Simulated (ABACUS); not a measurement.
ZnS: band-structure run (part 2 of 2)

ZnS (P6₃mc, 4 atoms in the cell); Kohn-Sham DFT of a periodic cell, PBE, PseudoDojo NC FR 0.4 PBE standard, no spin polarisation (ABACUS 3.10.1); cutoff 1360.57 eV, 5×5×3 k-mesh, fermi-dirac of 0.05 eV. The structure derives from an entry of the Crystallography Open Database. It belongs to a series of runs on one base structure; here: spin_orbit = off (averaged projectors).

Log, continued
```
----------------------------------------------------------
 E_KohnSham     -880.4142244179      -11978.6500523347
 E_Harris       -880.4152341902      -11978.6637909911
 E_Fermi        0.6450044852         8.7757362348
----------------------------------------------------------

 LCAO ALGORITHM --------------- ION=   1  ELEC=   8--------------------------------

 Density error is 3.44485860017e-07
----------------------------------------------------------
     Energy           Rydberg                 eV
----------------------------------------------------------
 E_KohnSham     -880.4142244182      -11978.6500523383
 E_Harris       -880.4142117306      -11978.6498797141
 E_Fermi        0.6450038251         8.7757272536
----------------------------------------------------------

 LCAO ALGORITHM --------------- ION=   1  ELEC=   9--------------------------------

 Density error is 4.2172235049e-08
----------------------------------------------------------
     Energy           Rydberg                 eV
----------------------------------------------------------
 E_KohnSham     -880.4142244182      -11978.6500523384
 E_KS(sigma->0) -880.4142244182      -11978.6500523383
 E_Harris       -880.4142358696      -11978.6502081420
 E_band         -92.8581428452       -1263.3998483925
 E_one_elec     -716.9692719140      -9754.8673889415
 E_Hartree      368.8513073331       5018.4794944793
 E_xc           -102.6811949808      -1397.0493291884
 E_Ewald        -429.6150648565      -5845.2128286878
 E_entropy(-TS) -0.0000000000        -0.0000000000
 E_descf        0.0000000000         0.0000000000
 E_exx          0.0000000000         0.0000000000
 E_Fermi        0.6450040429         8.7757302167
----------------------------------------------------------

 charge density convergence is achieved
 final etot is -11978.650052 eV
 EFERMI = 8.7757302167 eV
The vacuum level is 10.482143617 eV

 STATE ENERGY(eV) AND OCCUPATIONS    NSPIN == 1
 1/10 kpoint (Cartesian) = 0.0000 0.0000 0.0000 (2251 pws)
       1       -117.503      0.0266667
       2       -117.503      0.0266667
       3       -71.6909      0.0266667
       4       -71.6909      0.0266667
       5       -71.6908      0.0266667
       6       -71.6908      0.0266667
       7       -71.6840      0.0266667
       8       -71.6838      0.0266667
       9       -5.79932      0.0266667
      10       -4.87010      0.0266667
      11       0.996770      0.0266667
      12       0.996770      0.0266667
      13        1.05885      0.0266667
      14        1.05885      0.0266667
      15        1.08090      0.0266667
      16        1.47698      0.0266667
      17        1.47698      0.0266667
      18        1.56040      0.0266667
      19        1.56040      0.0266667
      20        1.73325      0.0266667
      21        2.23843      0.0266667
      22        6.54071      0.0266667
      23        6.54071      0.0266667
      24        7.38495      0.0266667
      25        7.38495      0.0266667
      26        7.41470      0.0266667
      27        9.80695    2.94350e-11
      28        10.4407    9.21692e-17
      29        13.7052    4.06275e-45
      30        13.7052    4.06275e-45
      31        14.0580    3.50851e-48
      32        15.0318    1.21975e-56
      33        15.0318    1.21975e-56
      34        17.1447    5.42151e-75
      35        17.5745    1.00150e-78
      36        17.5745    1.00150e-78
      37        20.0020        0.00000
      38        20.1112        0.00000

 2/10 kpoint (Cartesian) = -0.20000 0.11547 0.0000 (2234 pws)
       1       -117.503       0.160000
       2       -117.503       0.160000
       3       -71.6909       0.160000
       4       -71.6909       0.160000
       5       -71.6909       0.160000
       6       -71.6908       0.160000
       7       -71.6840       0.160000
       8       -71.6839       0.160000
       9       -5.53729       0.160000
      10       -4.72277       0.160000
      11       0.987735       0.160000
      12        1.05567       0.160000
      13        1.08172       0.160000
      14        1.13769       0.160000
      15        1.14533       0.160000
      16        1.44374       0.160000
      17        1.46874       0.160000
      18        1.47645       0.160000
      19        1.57000       0.160000
      20        1.80859       0.160000
      21        2.58560       0.160000
      22        4.92337       0.160000
      23        5.68506       0.160000
      24        5.99210       0.160000
      25        7.03908       0.160000
      26        7.07193       0.160000
      27        11.1720    2.45930e-22
      28        11.5158    2.53711e-25
      29        13.3679    2.07626e-41
      30        14.1326    4.73472e-48
      31        14.3952    2.47544e-50
      32        15.3462    1.36123e-58
      33        15.8549    5.18774e-63
      34        16.2049    4.72919e-66
      35        16.6463    6.93577e-70
      36        17.3255    8.73871e-76
      37        20.5750        0.00000
      38        20.8612        0.00000

 3/10 kpoint (Cartesian) = -0.40000 0.23094 0.0000 (2237 pws)
       1       -117.503       0.160000
       2       -117.503       0.160000
       3       -71.6910       0.160000
       4       -71.6910       0.160000
       5       -71.6909       0.160000
       6       -71.6909       0.160000
       7       -71.6840       0.160000
       8       -71.6839       0.160000
       9       -4.98985       0.160000
      10       -4.52639       0.160000
      11        1.03138       0.160000
      12        1.13156       0.160000
      13        1.18451       0.160000
      14        1.27613       0.160000
      15        1.33257       0.160000
      16        1.38279       0.160000
      17        1.49885       0.160000
      18        1.51583       0.160000
      19        1.58761       0.160000
      20        1.87273       0.160000
      21        2.61673       0.160000
      22        3.56190       0.160000
      23        4.12934       0.160000
      24        5.26562       0.160000
      25        6.13098       0.160000
      26        6.50393       0.160000
      27        11.1445    4.25983e-22
      28        11.7507    2.30983e-27
      29        12.9331    1.23964e-37
      30        14.5989    4.21629e-52
      31        14.6513    1.47699e-52
      32        16.0368    1.36539e-64
      33        16.4907    1.55741e-68
      34        18.2194    1.50401e-83
      35        18.7864        0.00000
      36        19.4310        0.00000
      37        19.8703        0.00000
      38        21.1509        0.00000

 4/10 kpoint (Cartesian) = -0.20000 0.34641 0.0000 (2268 pws)
       1       -117.503       0.160000
       2       -117.503       0.160000
       3       -71.6910       0.160000
       4       -71.6909       0.160000
       5       -71.6909       0.160000
       6       -71.6909       0.160000
       7       -71.6840       0.160000
       8       -71.6839       0.160000
       9       -5.12060       0.160000
      10       -4.55095       0.160000
      11        1.07967       0.160000
      12        1.08336       0.160000
      13        1.19258       0.160000
      14        1.19315       0.160000
      15        1.27410       0.160000
      16        1.42889       0.160000
      17        1.44814       0.160000
      18        1.48049       0.160000
      19        1.58600       0.160000
      20        1.88219       0.160000
      21        2.83513       0.160000
      22        4.16608       0.160000
      23        4.20706       0.160000
      24        4.90638       0.160000
      25        6.13492       0.160000
      26        6.44811       0.160000
      27        12.2695    7.20898e-32
      28        12.6761    2.11701e-35
      29        13.1328    2.28465e-39
      30        13.5544    4.97914e-43
      31        14.6101    3.36848e-52
      32        15.4220    2.98718e-59
      33        16.2172    3.70302e-66
      34        16.5364    6.25312e-69
      35        18.2947    3.33651e-84
      36        18.6659    1.98991e-87
      37        20.4035        0.00000
      38        20.7307        0.00000

 5/10 kpoint (Cartesian) = 0.40000 0.69282 0.0000 (2329 pws)
       1       -117.503       0.160000
       2       -117.503       0.160000
       3       -71.6910       0.160000
       4       -71.6910       0.160000
       5       -71.6909       0.160000
       6       -71.6909       0.160000
       7       -71.6840       0.160000
       8       -71.6839       0.160000
       9       -4.74573       0.160000
      10       -4.52827       0.160000
      11        1.07477       0.160000
      12        1.17837       0.160000
      13        1.30239       0.160000
      14        1.33853       0.160000
      15        1.40430       0.160000
      16        1.41074       0.160000
      17        1.49283       0.160000
      18        1.51952       0.160000
      19        1.67608       0.160000
      20        1.76341       0.160000
      21        2.72191       0.160000
      22        3.21177       0.160000
      23        3.98366       0.160000
      24        4.77786       0.160000
      25        5.54299       0.160000
      26        5.66276       0.160000
      27        12.3852    7.12353e-33
      28        12.6655    2.61706e-35
      29        12.8580    5.56615e-37
      30        14.6936    6.33641e-53
      31        14.8813    1.48585e-54
      32        16.1065    3.38517e-65
      33        16.8381    1.49750e-71
      34        17.6979    5.09011e-79
      35        18.3853    5.45446e-85
      36        19.3038        0.00000
      37        19.8753        0.00000
      38        19.9543        0.00000

 6/10 kpoint (Cartesian) = 0.0000 0.0000 0.20377 (2238 pws)
       1       -117.503      0.0533333
       2       -117.503      0.0533333
       3       -71.6909      0.0533333
       4       -71.6909      0.0533333
       5       -71.6908      0.0533333
       6       -71.6908      0.0533333
       7       -71.6840      0.0533333
       8       -71.6839      0.0533333
       9       -5.59522      0.0533333
      10       -5.13459      0.0533333
      11        1.00745      0.0533333
      12        1.00745      0.0533333
      13        1.03843      0.0533333
      14        1.03843      0.0533333
      15        1.07855      0.0533333
      16        1.22695      0.0533333
      17        1.50190      0.0533333
      18        1.50190      0.0533333
      19        1.54365      0.0533333
      20        1.54365      0.0533333
      21        3.60097      0.0533333
      22        5.77090      0.0533333
      23        6.74038      0.0533333
      24        6.74038      0.0533333
      25        7.16164      0.0533333
      26        7.16164      0.0533333
      27        10.7548    3.44328e-19
      28        10.9585    5.85661e-21
      29        13.7671    2.35587e-45
      30        13.8800    2.46743e-46
      31        13.8800    2.46743e-46
      32        14.5166    7.27973e-52
      33        14.5166    7.27972e-52
      34        15.5701    5.15437e-61
      35        18.5561    5.96587e-87
      36        18.5561    5.96586e-87
      37        20.2600        0.00000
      38        20.2600        0.00000

[... levels at 4 further k points ...]

 correction force for each atom along direction 1 is 0.00193255
 correction force for each atom along direction 2 is -0.00122442
 correction force for each atom along direction 3 is 8.99123e-07
------------------------------------------------------------------------------------------
 TOTAL-FORCE (eV/Angstrom)
------------------------------------------------------------------------------------------
                       Zn1         0.0000000000         0.0000000000         0.3631841176
                       Zn2         0.0000000000         0.0000000000         0.3631841176
                        S1         0.0000000000         0.0000000000        -0.3631841176
                        S2         0.0000000000         0.0000000000        -0.3631841176
------------------------------------------------------------------------------------------

----------------------------------------------------------------
 TOTAL-STRESS (KBAR)
----------------------------------------------------------------
        44.5243652486         0.0000000000         0.0000000000
         0.0000000000        44.5243652486         0.0000000000
         0.0000000000        -0.0000000000        18.1890411510
----------------------------------------------------------------
 TOTAL-PRESSURE: 35.745924 KBAR

 --------------------------------------------
 !FINAL_ETOT_IS -11978.6500523383638210 eV
 --------------------------------------------
```

Standard output
```
ABACUS v3.10.1

               Atomic-orbital Based Ab-initio Computation at UStc

%%%%%%%%%%%%%%%%%%%%%%%%%%%%%%%%%%%%%%%%%%%%%%%%%%%%%%%%%%%%%%%%%%%%%%%%%%%%%%%%%%%%%%%%%%%%%%%%%%%%%%%%%
 Warning: the number of valence electrons in pseudopotential > 12 for Zn: [Ar] 3d10 4s2
 Pseudopotentials with additional electrons can yield (more) accurate outcomes, but may be less efficient.
 If you're confident that your chosen pseudopotential is appropriate, you can safely ignore this warning.
%%%%%%%%%%%%%%%%%%%%%%%%%%%%%%%%%%%%%%%%%%%%%%%%%%%%%%%%%%%%%%%%%%%%%%%%%%%%%%%%%%%%%%%%%%%%%%%%%%%%%%%%%

 UNIFORM GRID DIM        : 45 * 45 * 75
 UNIFORM GRID DIM(BIG)   : 9 * 9 * 15
 ---------------------------------------------------------
 Self-consistent calculations for electrons
 ---------------------------------------------------------
 SPIN    KPOINTS         PROCESSORS  THREADS     NBASE
 1       10              4           4           78
 ---------------------------------------------------------
 Use Systematically Improvable Atomic bases
 ---------------------------------------------------------
 ELEMENT ORBITALS        NBASE       NATOM       XC
 Zn      3s2p2d1f-7au    26          2
 S       2s2p1d-7au      13          2
 ---------------------------------------------------------
 Initial plane wave basis and FFT box
 ---------------------------------------------------------
 -------------------------------------------
 SELF-CONSISTENT :
 -------------------------------------------
 START CHARGE      : atomic
 ITER       ETOT/eV          EDIFF/eV         DRHO
 GE1     -1.19777520e+04   0.00000000e+00   4.6136e-02
 GE2     -1.19785658e+04  -8.13816487e-01   1.8942e-02
 GE3     -1.19786486e+04  -8.27141197e-02   7.0165e-03
 GE4     -1.19786500e+04  -1.41975594e-03   9.9002e-04
 GE5     -1.19786500e+04  -6.65199655e-05   1.9045e-04
 GE6     -1.19786501e+04  -2.24680042e-06   2.1435e-05
 GE7     -1.19786501e+04  -1.25158414e-07   4.5819e-06
 GE8     -1.19786501e+04  -3.58081603e-09   3.4449e-07
 GE9     -1.19786501e+04  -5.72311849e-11   4.2172e-08
----------------------------------------------------------------
 TOTAL-STRESS (KBAR)
----------------------------------------------------------------
        44.5243652486         0.0000000000         0.0000000000
         0.0000000000        44.5243652486         0.0000000000
         0.0000000000        -0.0000000000        18.1890411510
----------------------------------------------------------------
 TOTAL-PRESSURE: 35.745924 KBAR
```

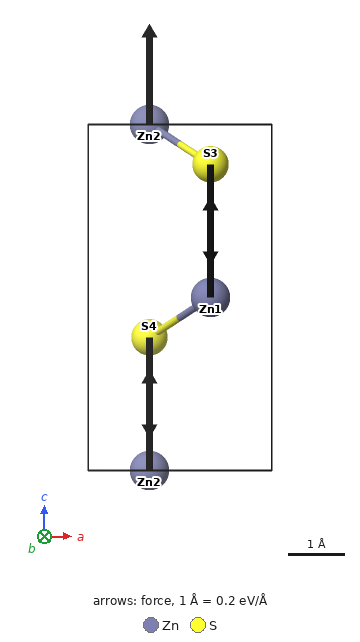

Figure 1. Forces on the atoms as black arrows (ball-and-stick view of the cell of the calculation, along the b axis; atoms are numbered from 1 in the order of the input). The largest act on Zn1, Zn2 (0.36 eV/Å); S3, S4 (0.36 eV/Å). The geometry is not a stationary point of this energy.

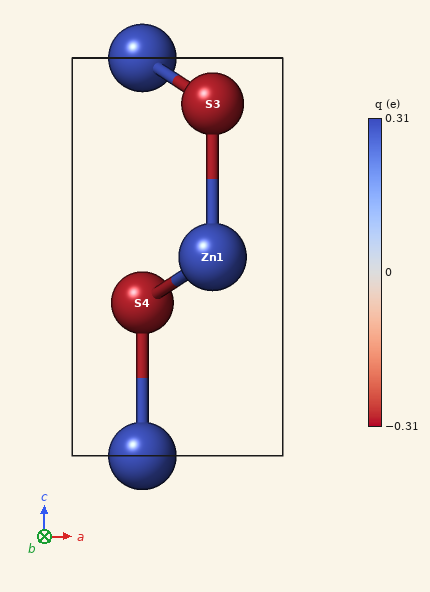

Figure 2. Mulliken charges, as the colour of each atom (ball-and-stick view of the cell of the calculation, along the b axis; atoms are numbered from 1 in the order of the input; Mulliken charges depend strongly on the basis). By element: Zn +0.29 and S −0.29 e.

The run was set up as follows.

The input
```
INPUT_PARAMETERS
suffix              ZnS
calculation         scf
basis_type          lcao
pseudo_dir          ./
orbital_dir         ./
latname             hexagonal
symmetry            1
dft_functional      pbe
ecutwfc             100
pseudo_rcut         7
nspin               1
nbands              38
ks_solver           genelpa
smearing_method     fd
smearing_sigma      0.00367493
scf_thr             1e-07
scf_nmax            100
mixing_type         broyden
mixing_beta         0.7
cal_force           1
cal_stress          1
out_mul             1
out_chg             1
out_pot             2
out_elf             1
```

File STRU
```
ATOMIC_SPECIES
Zn 65.3800 Zn.upf
S 32.0600 S.upf

NUMERICAL_ORBITAL
Zn_confined-atom_7au_3s2p2d1f.orb
S_confined-atom_7au_2s2p1d.orb

LATTICE_CONSTANT
7.2017462609

LATTICE_PARAMETERS
1.6357911309

ATOMIC_POSITIONS
Direct

Zn
0.0
2
0.6666666667 0.3333333333 0.5000000000 1 1 1
0.3333333333 0.6666666667 0.0000000000 1 1 1

S
0.0
2
0.6666666667 0.3333333333 0.8850000000 1 1 1
0.3333333333 0.6666666667 0.3850000000 1 1 1
```

File KPT
```
K_POINTS
0
Gamma
5 5 3 0 0 0
```

Launch command:
```bash
OMP_NUM_THREADS=1 mpirun -np 4 abacus > log
```

Summary

| quantity | value |
| --- | --- |
| outcome | converged |
| space group (tolerance 0.01 Å) | P6₃mc (186) |
| electrons treated | 52 |
| free energy | −11978.6501 eV |
| Fermi energy | 8.776 eV |
| gap on the k-point mesh | 2.39 eV |
| pressure | 3.57 GPa |
| largest force (length of the vector) | 0.363 eV/Å |
| hardware | 4 threads of Intel Xeon @ 2.90GHz (Ice Lake), 64 GiB of memory available, shared host |

Remarks

Points of doubt noted for this run: home made orbitals.
